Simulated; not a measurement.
Zr5Si6BiO24 (cell with a defect)

```yaml
crystal:
  lattice:
    - [0.00000, -6.61617, 0.00000]
    - [6.61617, 0.00000, 0.00000]
    - [-3.30809, 3.30809, 8.96541]
  atoms:
    - { symbol: Bi, position: [0.33333, 0.33333, 0.66667] }
    - { symbol: Zr, position: [0.99934, 0.99934, 0.99869] }
    - { symbol: Zr, position: [0.66732, 0.66732, 0.33465] }
    - { symbol: Zr, position: [0.58333, 0.08333, 0.16667] }
    - { symbol: Zr, position: [0.24767, 0.74767, 0.49535] }
    - { symbol: Zr, position: [0.91899, 0.41899, 0.83799] }
    - { symbol: Si, position: [0.16388, 0.16388, 0.32776] }
    - { symbol: Si, position: [0.83333, 0.83333, 0.66667] }
    - { symbol: Si, position: [0.50279, 0.50279, 0.00557] }
    - { symbol: Si, position: [0.08333, 0.58333, 0.16667] }
    - { symbol: Si, position: [0.74901, 0.24901, 0.49802] }
    - { symbol: Si, position: [0.41766, 0.91766, 0.83532] }
    - { symbol: O, position: [0.63534, 0.44535, 0.89070] }
    - { symbol: O, position: [0.29019, 0.10466, 0.20931] }
    - { symbol: O, position: [0.95647, 0.77264, 0.54528] }
    - { symbol: O, position: [0.02386, 0.70970, 0.04772] }
    - { symbol: O, position: [0.68971, 0.37394, 0.37941] }
    - { symbol: O, position: [0.35385, 0.02860, 0.70769] }
    - { symbol: O, position: [0.02386, 0.33802, 0.04772] }
    - { symbol: O, position: [0.68971, 0.00547, 0.37941] }
    - { symbol: O, position: [0.35385, 0.67909, 0.70769] }
    - { symbol: O, position: [0.91913, 0.10466, 0.20931] }
    - { symbol: O, position: [0.58882, 0.77264, 0.54528] }
    - { symbol: O, position: [0.25535, 0.44535, 0.89070] }
    - { symbol: O, position: [0.56201, 0.37648, 0.12402] }
    - { symbol: O, position: [0.22132, 0.03132, 0.44264] }
    - { symbol: O, position: [0.89402, 0.71020, 0.78805] }
    - { symbol: O, position: [0.95697, 0.64281, 0.28562] }
    - { symbol: O, position: [0.63807, 0.31282, 0.62564] }
    - { symbol: O, position: [0.29273, 0.97696, 0.95392] }
    - { symbol: O, position: [0.32865, 0.64281, 0.28562] }
    - { symbol: O, position: [0.98757, 0.31282, 0.62564] }
    - { symbol: O, position: [0.66120, 0.97696, 0.95392] }
    - { symbol: O, position: [0.22132, 0.41131, 0.44264] }
    - { symbol: O, position: [0.89402, 0.07785, 0.78805] }
    - { symbol: O, position: [0.56201, 0.74754, 0.12402] }
```

Spin-polarised.

Level of theory: DFT PBEsol, scalar-relativistic, plane waves, PAW.

In a PAW calculation such maps are meaningful between the atoms, not at the nuclei.

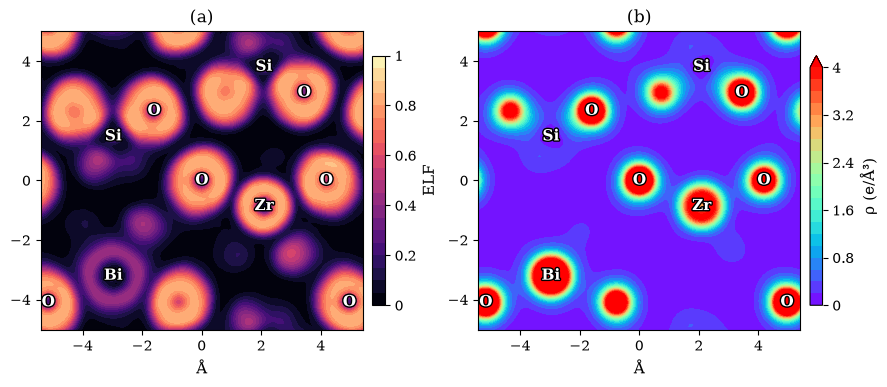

Figure 1. (a) electron localisation function; (b) valence pseudo-density on the (110) plane of the calculation cell.

> Interpret the plot.

The section cuts through Bi, Zr, Si and O sites.
Atoms just off the plane (O, 0.3 Å away) can leave unmarked features too.
Si–O (1.63 Å): ρ is about 1.2 e/Å³ halfway; the ELF peaks at about 0.85 between the atoms.
Bi–O (2.37 Å): the density is about 0.44 e/Å³ at the midpoint; the ELF peaks at about 0.80 in the valence shell of O, 0.6 Å from its nucleus, and drops to about 0.20 between the two atoms; no localised pair shows between them.
Between the atoms the lowest density in this plane is 0.03 e/Å³.
The features right at Bi and Zr lie inside the PAW spheres, where the map follows smoothed inner orbitals and isn't to be read closely.

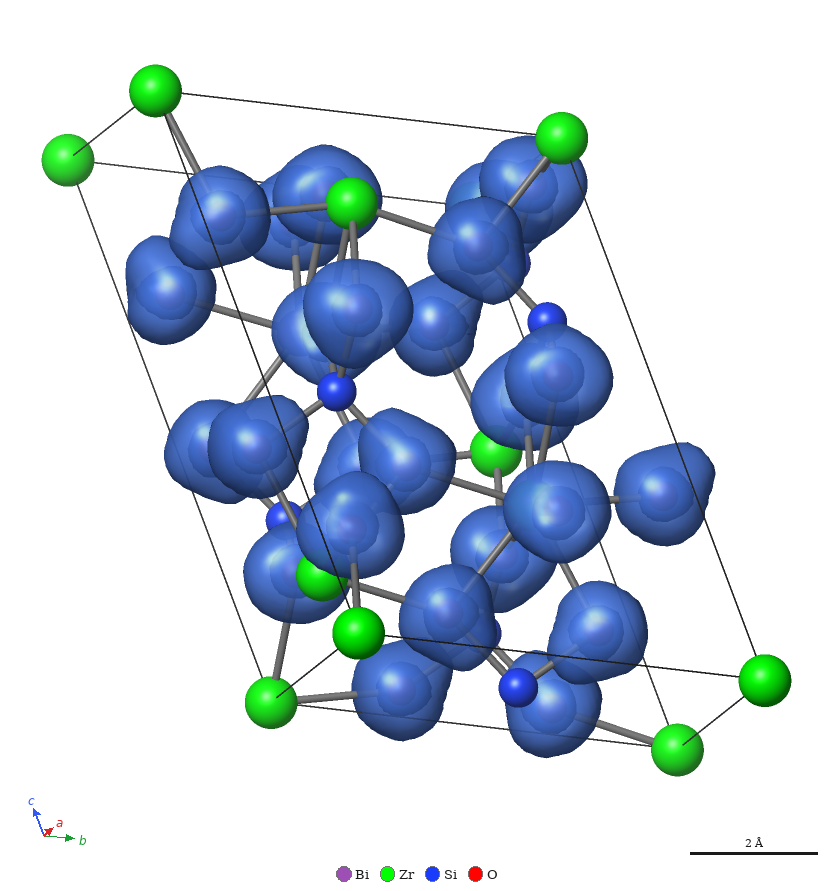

Figure 2. Isosurface of the electron localisation function at 0.75 (blue), seen at an oblique angle. Core shells and regions of very low density are left out. Sticks mark near contacts.

> Describe the localisation domains.

The surface consists of 24 regions on O in which the atom's valence shell and bonds are merged, counted in one cell of 36 atoms. Regions shared between cells count once.


Si–O (1.62 Å): the ELF peaks at about 0.85 between the atoms. Zr–O (2.10 Å): the ELF peaks at about 0.85 in the valence shell of O, 0.6 Å from its nucleus, and drops to about 0.20 between the two atoms: no shared electron pair shows on this line.

> Does the calculation give a band gap?

It has no gap at the Fermi level in this calculation.

Timing: the PBEsol relaxation behind this (36 atoms in its input) took 36 s (wall time) on 8 threads of Arm Neoverse V2, with a peak memory of 2.2 GiB. Launch command: `dft run input.yaml --threads 8 --pin off --max-ram 16384MiB --backend cpu --events-out ev --progress --plain --runs-dir out`. The host was shared, so the time is rough. The program was a development build.
